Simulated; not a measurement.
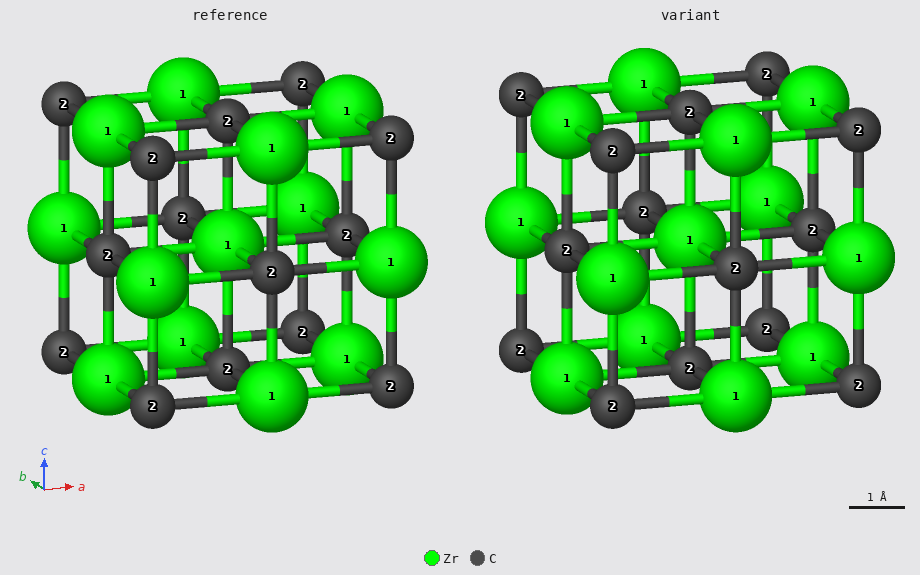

Left: crystalline ZrC (set up in Fm-3m) in its unrelaxed database cell. Right: the same structure after one change, at the same scale. A ball-and-stick model of the conventional cell (4 times the calculation's cell), seen slightly off an axis. Lengths and directions refer to the drawn axes.

The calculation used an electronic-structure code, DFT PBE, scalar-relativistic, plane waves, PAW. Settings: plane-wave cutoff 420 eV; k-point mesh 16 × 16 × 16; occupations gaussian; smearing width 0.1 eV; no spin polarisation.

Question: What was changed?

Answer: All lengths are scaled by +3.0 % (volume +9.4 %), the atoms keeping their fractional coordinates. No relaxation follows.

Question: How do the computed properties respond?

Answer: Near-neighbour distances before and after: C–Zr 2.350 → 2.422 Å. The space group stays Fm-3m (No. 225). It costs 61.3 meV per atom. Pressure: 1.2 GPa before, −15.9 GPa after. All forces vanish by symmetry.

Time and hardware: of two timed runs behind this (PBE single point; inputs of 2 atoms), the shorter took 3.6 s of wall time and the longer 3.8 s, on one thread (processor not recorded). The program was a development build.
